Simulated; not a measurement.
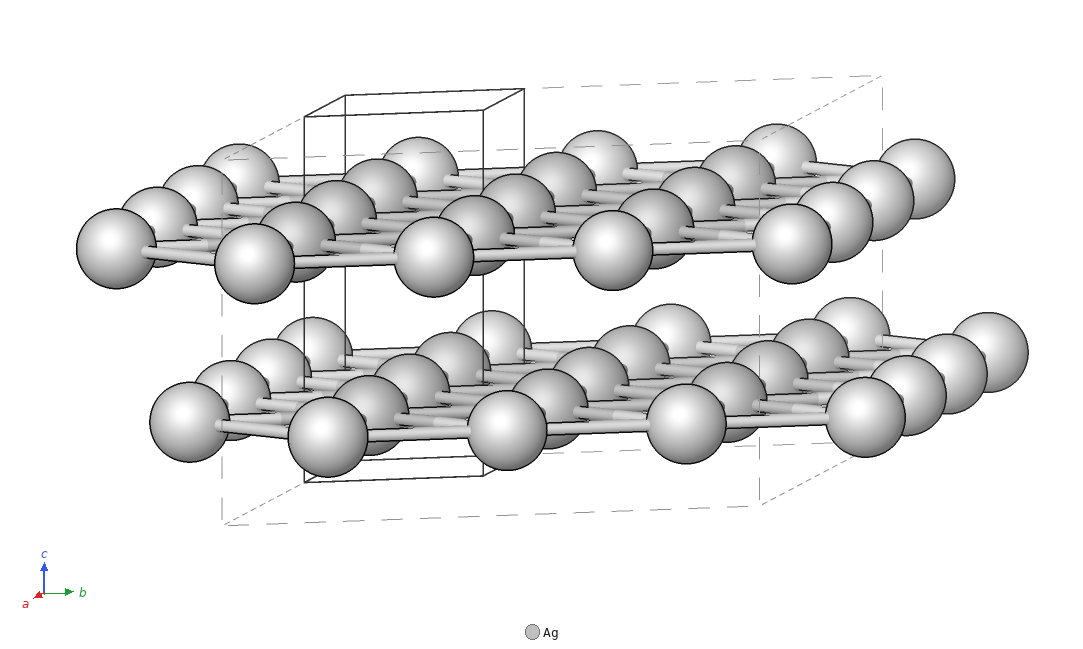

View slightly off an axis, drawn as a ball-and-stick model. A 3×3×1 array of cells is drawn; the conventional unit cell has the solid edges. Bonds that leave the box are completed with the atoms at their other ends, in fainter colours. Cell: a = 2.757 Å, b = 2.757 Å, c = 5.409 Å, α = 90.00°, β = 90.00°, γ = 120.00°.

Characterise what is shown.

The element is silver. The structure has P6_3/mmc (No. 194) symmetry and a primitive hexagonal lattice. The cell holds two atoms. By the bonds in the drawing, the coordination numbers are Ag 6. Some metal-metal contacts may not be counted.

The structure comes from a structure as deposited in the Crystallography Open Database. The cell was then strained or its atoms displaced on purpose. The program was used for an electronic-structure calculation on it.

A run of the r2SCAN single point behind this (2 atoms in its input) needed 86 s of wall time on one thread of Intel Xeon at 2.5 GHz (Skylake/Cascade Lake), with a peak memory of 0.67 GiB. The host was shared, so the time is rough. The program was a development build.
